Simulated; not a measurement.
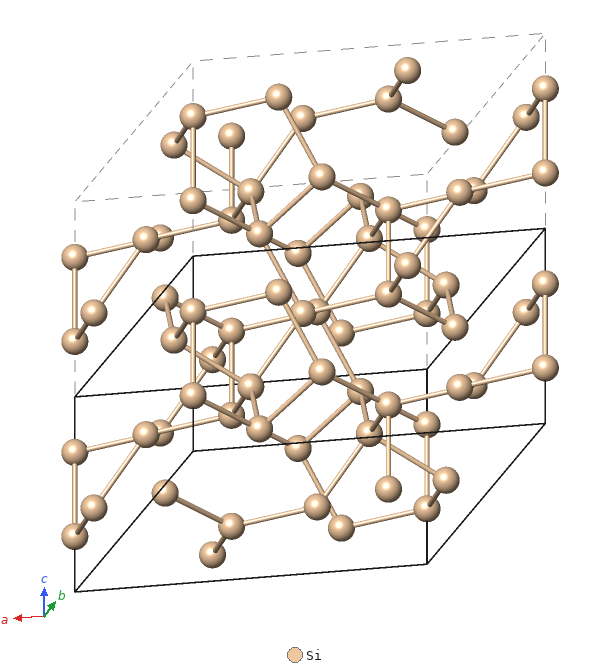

A ball-and-stick rendering, viewed from a general direction. The drawing covers 1×1×2 cells, and the solid lines enclose one conventional unit cell.

Si, space group R-3 (No. 148), a = 8.95 Å, b = 8.95 Å, c = 5.35 Å, α = 90.00°, β = 90.00°, γ = 120.00°.

Computed with DFT LDA, scalar-relativistic, plane waves, PAW. Settings: a basis cut at 420 eV, k-points about 0.12 Å⁻¹ apart, Gaussian smearing of 0.15 eV, no spin polarisation.

Question: Is the electronic structure metallic or gapped?

Answer: No gap: in this calculation bands cross the Fermi level.

Question: What is the computed pressure?

Answer: The computed pressure is 17.0 GPa (compressed: it would expand).

The structure was taken from a structure listed in the Materials Project. The cell was then strained or its atoms displaced on purpose. It was run through an electronic-structure code as a DFT input.

At this level of theory the run's own cell isn't at rest (compressed, at 17 GPa and forces up to 0.7 eV/Å), so its distances can differ from those at equilibrium, the more so the softer the solid.

Cost: the LDA single point behind this (8 atoms in its input) took 13 s (wall time) on 2 threads of virtual AMD Turin (Zen 5), with a peak memory of 0.89 GiB. Launch command: `dft run input.yaml --threads 2 --pin off --max-ram 5120MiB --backend cpu --events-out ev --progress --plain --runs-dir out`. The host was shared, so the time is rough. The program was a development build.
